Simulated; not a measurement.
# TaN: what the fields show

The calculation's input:

```
crystal:
  lattice:
    - [0.0, 2.211323, 2.211323]
    - [2.211323, 0.0, 2.211323]
    - [2.211323, 2.211323, 0.0]
  atoms:
    - { symbol: Ta, position: [0.5, 0.5, 0.5] }
    - { symbol: "N", position: [0.0, 0.0, 0.0] }
hamiltonian:
  xc: pbe
  pseudopotentials: { kind: paw }
kpoints:
  mp_grid: { grid: [10, 10, 10] }
scf:
  occupations: { method: gaussian, width: 0.028 }
output:
  forces: true
  stress: true
  eigenvalues: true
  write_density: true
  write_potential: true
  elf: true
  volumetric_format: npy
```

Launched as:

```sh
dft run input.yaml --threads 2 --pin off --max-ram 5632MiB --backend cpu --events-out ev --progress --plain --runs-dir out
```

Below, planes, directions and counts refer to the conventional cell (a = 4.42 Å, b = 4.42 Å, c = 4.42 Å, α = 90.00°, β = 90.00°, γ = 90.00°).

Space group Fm-3m; a cell that goes back to a database of computed crystals (as listed there, or changed since), not necessarily the ambient phase.

All numbers below come from an electronic-structure code, Kohn-Sham DFT of a periodic cell, PBE, built-in PAW.

The density is the valence pseudo-density of a PAW calculation; it isn't the true density close to the nuclei.

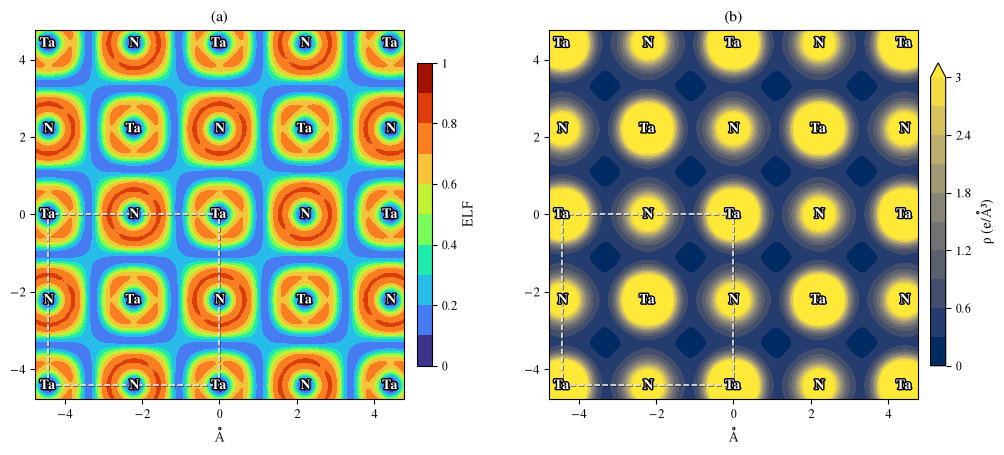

Figure 1. (a) electron localisation function; (b) valence charge density (pseudo) on the (010) plane of the conventional cell.

> What does the map show?

The plane passes through Ta and N nuclei.
Ta–N (2.21 Å): the density is about 0.53 e/Å³ at the midpoint; the ELF peaks at about 0.80 in the valence shell of N, 0.7 Å from its nucleus, and is about 0.15 at the midpoint (no localised pair shows between them).
Ta–Ta (3.13 Å): ρ is about 0.23 e/Å³ halfway; the ELF is about 0.20 at the midpoint; no shared electron pair shows on this line.
Between the atoms the lowest density in this plane is 0.23 e/Å³.
The features right at Ta lie inside the PAW spheres, where the map follows smoothed inner orbitals and isn't to be read closely.

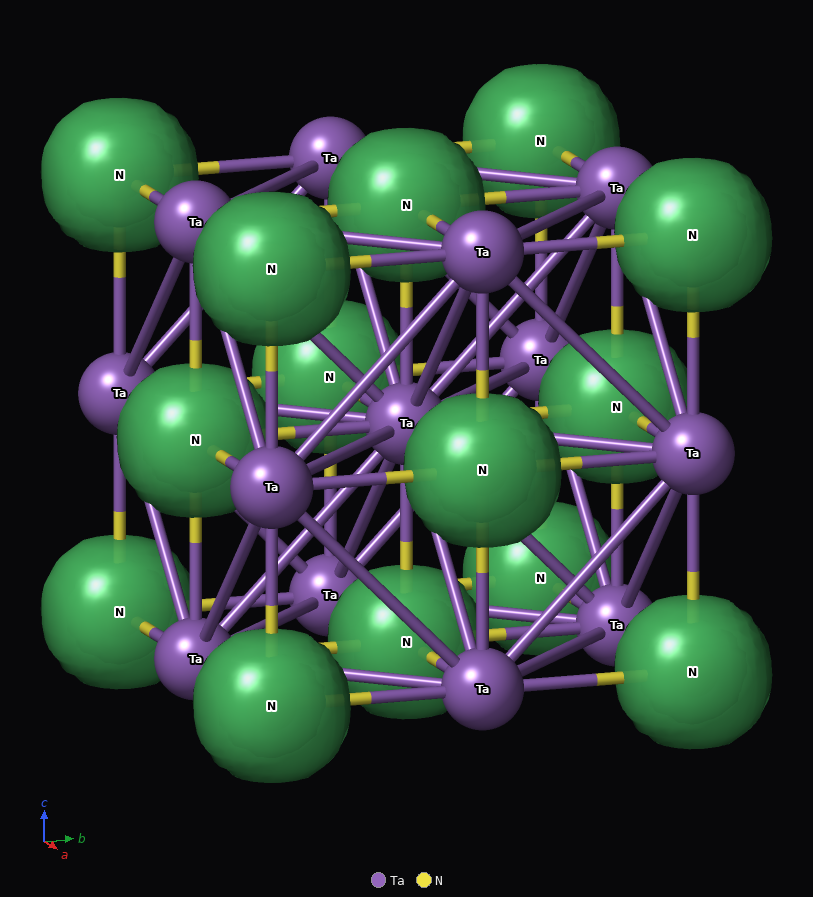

Figure 2. Isosurface of the ELF at 0.75 (green), seen slightly off an axis. Only the valence region is drawn (cores and ρ < 0.01 e/Å³ removed). Sticks mark near contacts.

> Identify the bonds, lone pairs and shells in this picture.

The ELF exceeds this value in four regions wrapped around N (the valence shell of each), counted in one cell of 8 atoms. Regions shared between cells count once.

> Metal or insulator at this level of theory?

It has no gap at the Fermi level in this calculation; for some compounds with open d or f shells that is a failure of the functional, or of the magnetic order tried, and not a property.

The PBE single point behind this (2 atoms in its input) needed 0.99 s on 2 threads of Arm Neoverse V1, with a peak memory of 0.28 GiB. The host was shared, so the time is rough. The program was a development build.
